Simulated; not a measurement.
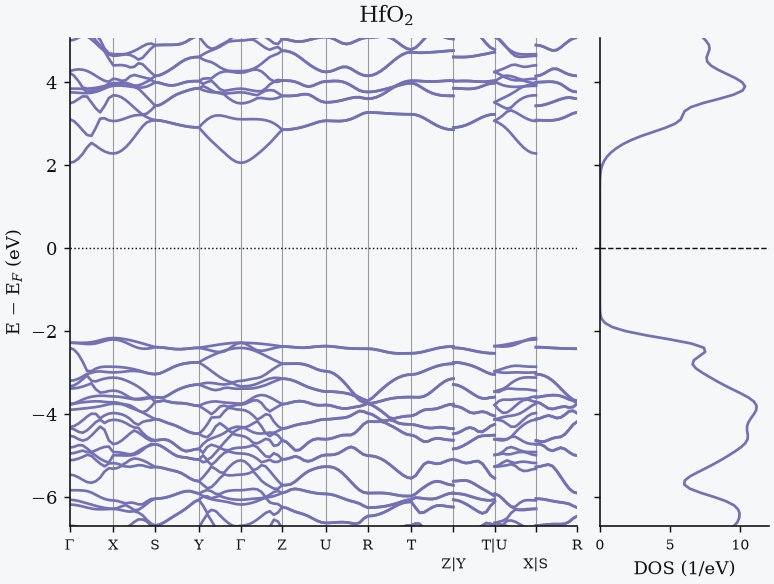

Band structure and density of states. Energies are counted from the Fermi level. The DOS curve is built from the levels of the k mesh with Gaussians 0.55 eV wide, which also blur the band edges; ripples of that width can come from the mesh.

Q: What lattice type does the k path imply?

A: A primitive orthorhombic lattice: the path Γ–X–S–Y–Γ–Z–U–R–T–Z|Y–T|U–X|S–R runs through the special points of its Brillouin zone.

The input:

```yaml
crystal:
  lattice:
    - [5.0803194, 0.0, 0.0]
    - [0.0, 5.16486745, 0.0]
    - [0.0, 0.0, 4.89088365]
  atoms:
    - { symbol: Hf, position: [0.22259082, 0.78179958, 0.27206794] }
    - { symbol: Hf, position: [0.72259082, 0.71820042, 0.72793206] }
    - { symbol: Hf, position: [0.77740918, 0.21820042, 0.27206794] }
    - { symbol: Hf, position: [0.27740918, 0.28179958, 0.72793206] }
    - { symbol: O, position: [0.18681532, 0.16364878, 0.10453462] }
    - { symbol: O, position: [0.68681532, 0.33635122, 0.89546538] }
    - { symbol: O, position: [0.81318468, 0.83635122, 0.10453462] }
    - { symbol: O, position: [0.31318468, 0.66364878, 0.89546538] }
    - { symbol: O, position: [0.0, 0.5, 0.48905445] }
    - { symbol: O, position: [0.5, 0.0, 0.51094555] }
    - { symbol: O, position: [0.0, 0.0, 0.57562499] }
    - { symbol: O, position: [0.5, 0.5, 0.42437501] }
hamiltonian:
  xc: pbesol
  pseudopotentials: { kind: paw }
  hubbard: { sites: [{ species: Hf, l: d, u_eff: 3.5 }] }
kpoints:
  mp_grid: { grid: [5, 5, 6] }
  band_path:
    path:
      - [[0.0, 0.0, 0.0], [0.0, 0.0, 0.5], [0.5, 0.0, 0.5], [0.5, 0.0, 0.0], [0.0, 0.0, 0.0], [0.0, 0.5, 0.0], [0.0, 0.5, 0.5], [0.5, 0.5, 0.5], [0.5, 0.5, 0.0], [0.0, 0.5, 0.0]]
      - [[0.5, 0.0, 0.0], [0.5, 0.5, 0.0]]
      - [[0.0, 0.5, 0.5], [0.0, 0.0, 0.5]]
      - [[0.5, 0.0, 0.5], [0.5, 0.5, 0.5]]
    npoints: 10
scf:
  occupations: { method: fermi_dirac, width: 0.05 }
  n_extra_bands: 30
output:
  forces: true
  stress: true
  eigenvalues: true
  fatbands: false
```

System: HfO2, space group P2_12_12, 12 atoms in the cell.

PBEsol, Hf d U = 3.5 eV, built-in PAW, no spin polarisation, no spin-orbit coupling, 5×5×6 k mesh, 420 eV cutoff.

Q: What does the band structure say about the gap?

A: The material is gapped. The gap along this path is 4.22 eV and indirect, from the valence-band top at X to the conduction-band bottom at Γ; the smallest direct gap is 4.33 eV, at Γ.

Q: What are the direct gaps at Y, X and T?

A: The direct gaps are 5.31 eV at Y, 4.45 eV at X and 5.76 eV at T.

Q: How many bands meet at the valence-band top?

A: The top valence level at X is a single band, not degenerate (spin aside). The next level lies only 0.04 eV lower.

Spin-orbit coupling is left out, which matters for Hf. The PAW data sets were made with another functional. The cell is at 7 GPa in this functional. The usual form of HfO2 is monoclinic. In reduced coordinates of the cell that was run, X is (0, 0, 0.5), S is (0.5, 0, 0.5), Y is (0.5, 0, 0), Z is (0, 0.5, 0), U is (0, 0.5, 0.5), R is (0.5, 0.5, 0.5) and T is (0.5, 0.5, 0).

The PBEsol+U band structure behind this (12 atoms in its input) took 32 s (wall time) on 4 threads of Intel Xeon 6975P-C (Granite Rapids), with a peak memory of 1.8 GiB. Command: `dft run input.yaml --threads 4 --pin off --max-ram 11264MiB --backend cpu --events-out ev --progress --plain --runs-dir out`. The host was shared with other jobs. The program was a development build.
